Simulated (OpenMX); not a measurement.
## Energy of Pb along an even scaling of the cell

System: Pb (Im-3m, 1 atom in the cell).
Method: Kohn-Sham DFT of a periodic cell, PBE, OpenMX 2013 PBE set, no spin polarisation (OpenMX 3.8.5).

The 7 runs differ only in the geometry, by an even scaling of the cell at fixed fractional positions. The structure derives from a Materials Project entry.

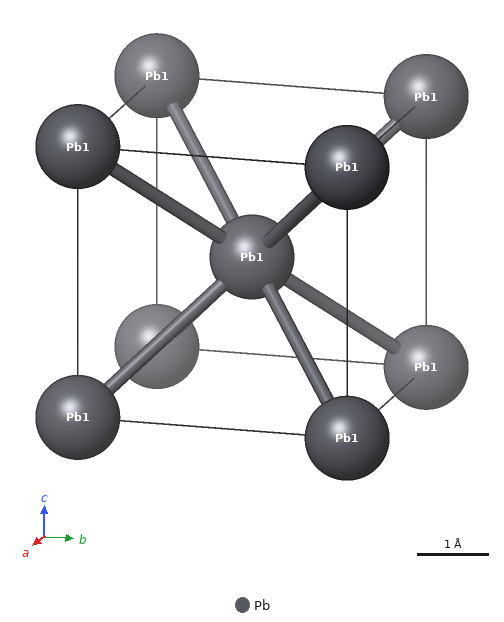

Figure 1. The structure of run 4 (ball-and-stick view of the cell 2 times as large as that of the calculation, set on its symmetry axes, seen slightly off an axis; atoms are numbered from 1 in the order of the input).

## Input of run 4
```
System.CurrrentDirectory             ./
System.Name                          Pb
DATA.PATH                            ./DFT_DATA13
level.of.stdout                      1
level.of.fileout                     0
Species.Number                       1
<Definition.of.Atomic.Species
  Pb  Pb8.0-s3p2d2f1         Pb_PBE13
Definition.of.Atomic.Species>

Atoms.Number                         1
Atoms.SpeciesAndCoordinates.Unit     FRAC
<Atoms.SpeciesAndCoordinates
    1  Pb    0.0000000000    0.0000000000    0.0000000000   7.000  7.000
Atoms.SpeciesAndCoordinates>

Atoms.UnitVectors.Unit               Ang
<Atoms.UnitVectors
    -1.9796595667    1.9796595667    1.9796595667
     1.9796595667   -1.9796595667    1.9796595667
     1.9796595667    1.9796595667   -1.9796595667
Atoms.UnitVectors>

scf.XcType                           GGA-PBE
scf.SpinPolarization                 off
scf.ElectronicTemperature            580.226
scf.energycutoff                     260.0
scf.maxIter                          100
scf.EigenvalueSolver                 band
scf.Kgrid                            9 9 9
scf.Mixing.Type                      rmm-diisk
scf.Init.Mixing.Weight               0.05
scf.Min.Mixing.Weight                0.001
scf.Max.Mixing.Weight                0.3
scf.Mixing.History                   25
scf.Mixing.StartPulay                8
scf.criterion                        1.0e-8
scf.stress.tensor                    on
MD.Type                              nomd
```

Command:
```bash
openmx Pb.dat -nt 1 > Pb.std
```

Lattice vectors (Å) and fractional positions of run 4:
```
  -1.979660    1.979660    1.979660
   1.979660   -1.979660    1.979660
   1.979660    1.979660   -1.979660
Pb  0.000000  0.000000  0.000000
```

Run 3 has the same physical settings and fractional positions; its lattice vectors (Å) are:
```
  -1.966373    1.966373    1.966373
   1.966373   -1.966373    1.966373
   1.966373    1.966373   -1.966373
```

## Results, with one run withheld

```csv
run,volume per atom (Å³),"free energy per atom, from the lowest run given (meV)"
1,29.172,34.72
2,29.792,19.83
3,30.413,?
4,31.034,2.93
5,31.654,0.00
6,32.275,0.39
7,32.896,3.06
```

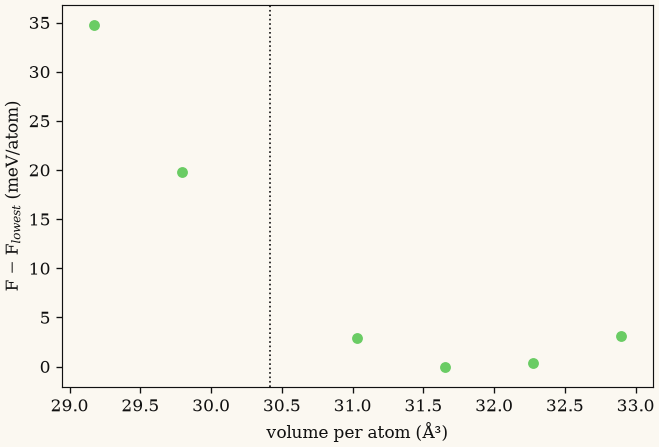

Figure 2. Free energy per atom of the runs given; the dotted line marks run 3.

What should run 3 give?

A cubic polynomial in V^(−2/3) (the Birch–Murnaghan form), fitted to the 6 runs given, misses them by at most 0.13 meV per atom. With x = V^(−2/3) − 0.10114 Å⁻², it reads F = 2.5701 + 3157.2 x + 9.1561e+05 x² + 8.5837e+06 x³ (meV per atom). At run 3 it gives 9.36 meV per atom, and the run itself gives 9.38. The fit has its minimum at 31.923 Å³ per atom, where V d²F/dV² gives 38.3 GPa: the bulk modulus at this level, since symmetry fixes the shape and the positions.

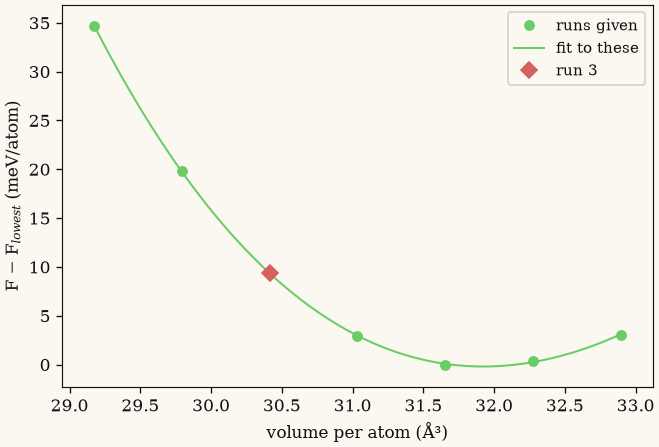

Figure 3. The fit and the withheld run.

## Some lines of the output (run 3)
```
[...]
  Cell_Volume =    205.236270067228 (Bohr^3)
        Total energy (Hartree) at MD = 1
   kloop=0
   kloop=1
   kloop=364
```

Notes: Spin–orbit coupling is left out, which matters for Pb. With a small basis of atomic orbitals these values can differ much from converged plane-wave results.

Time and hardware: 7 timed runs behind this (PBE single point) took 34 to 43 s of wall time each (median 36 s), on one thread of Arm Neoverse V2. The hosts were shared with other jobs.
